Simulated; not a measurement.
**SiGe: density, localisation and related maps**

Input file:

```
crystal:
  lattice:
    - [-3.9005968916, 0.0, 0.0]
    - [0.0, 6.756031996, 0.0]
    - [1.9502984458, -3.378015998, -6.4433927881]
  atoms:
    - { symbol: Si, position: [0.0679030922, 0.7435126504, 0.1358061843] }
    - { symbol: Si, position: [0.5575505658, 0.215274341, 0.1151011317] }
    - { symbol: Si, position: [0.812726829, 0.1446704829, 0.625453658] }
    - { symbol: Si, position: [0.312726829, 0.6474498417, 0.625453658] }
    - { symbol: Ge, position: [0.2484584541, 0.9145713457, 0.4969169082] }
    - { symbol: Ge, position: [0.7510888879, 0.4183093297, 0.5021777758] }
    - { symbol: Ge, position: [0.9993193413, 0.3304767376, 0.9986386827] }
    - { symbol: Ge, position: [0.5002280007, 0.835737271, 1.0004560013] }
basis:
  ecutwfc: 420
kpoints:
  mp_grid: { grid: [10, 10, 10] }
hamiltonian:
  xc: pbesol
scf:
  occupations: { method: gaussian, width: 0.03 }
output:
  forces: true
  stress: true
  eigenvalues: true
  write_density: true
  write_potential: true
  elf: true
  volumetric_format: npy
```

Command:

```sh
dft run input.yaml --threads 2 --pin off --max-ram 5120MiB --backend cpu --events-out ev --progress --plain --runs-dir out
```

Below, planes, directions and counts refer to the conventional cell (a = 14.55 Å, b = 3.90 Å, c = 6.76 Å, α = 90.00°, β = 117.67°, γ = 90.00°).

Space group Cm; a cell that goes back to a database of computed crystals (as listed there, or changed since), not necessarily the ambient phase; not relaxed (largest force 1.4 eV/Å).

Level of theory: DFT PBEsol, scalar-relativistic, plane waves, PAW.

In a PAW calculation such maps are meaningful between the atoms, not at the nuclei.

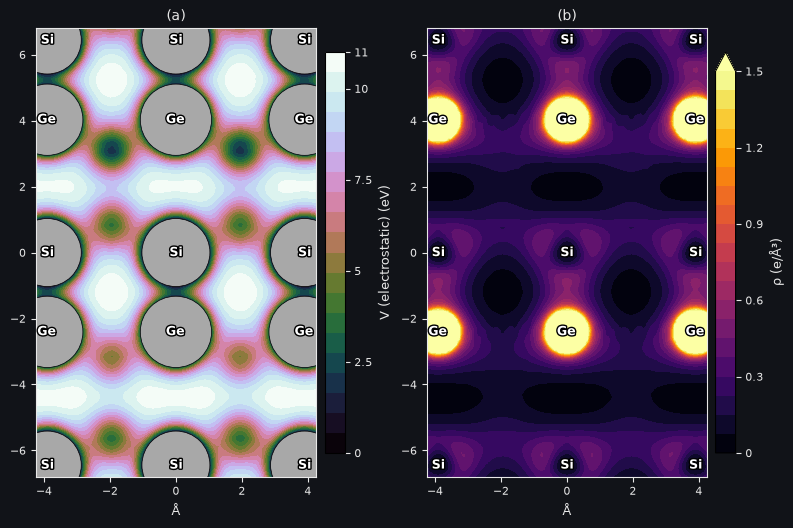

Figure 1. (a) electrostatic potential energy of an electron; (b) valence charge density (pseudo) on the (101̄) plane of the conventional cell. Grey discs cover the atomic cores in the potential map.

Describe what can be read from this map.

Answer.
- The plane passes through Si and Ge nuclei.
- Si–Ge (2.40 Å): ρ is about 0.53 e/Å³ halfway.
- Between the atoms the lowest density in this plane is 0.03 e/Å³.
- Outside the cores the potential energy rises away from the atoms and is highest about 2.2 Å from the nearest atoms; its zero is arbitrary.

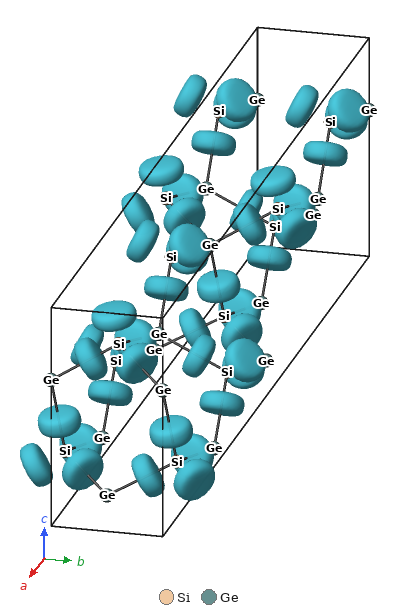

Figure 2. Isosurface of the electron localisation function at 0.75 (cyan), seen at an oblique angle. Core shells and regions of very low density are left out. Sticks mark near contacts.

What do the ELF domains correspond to?

Answer. At this value the surface marks out 32 regions between bonded Ge–Si atoms (shared pairs), counted in one cell of 16 atoms. Any copies at cell faces, edges or corners count once. Along the contacts the grid gives the following. Si–Ge (2.30 Å): the ELF peaks at about 0.90 between the atoms (localised, covalent bonding). Si–Ge (2.39 Å): the ELF peaks at about 0.90 between the atoms: localised, covalent bonding.

Does the calculation make it a metal, or give it a gap?

Answer. It is gapped, with a Kohn–Sham gap of 0.31 eV at the computed k-points (the band edges may lie off the mesh, which would make the gap smaller).

The PBEsol single point behind this (8 atoms in its input) took 2.2 min of wall time on 2 threads of Intel Xeon at 2.7 GHz, with a peak memory of 1.5 GiB. The host was shared, and the program was a development build.
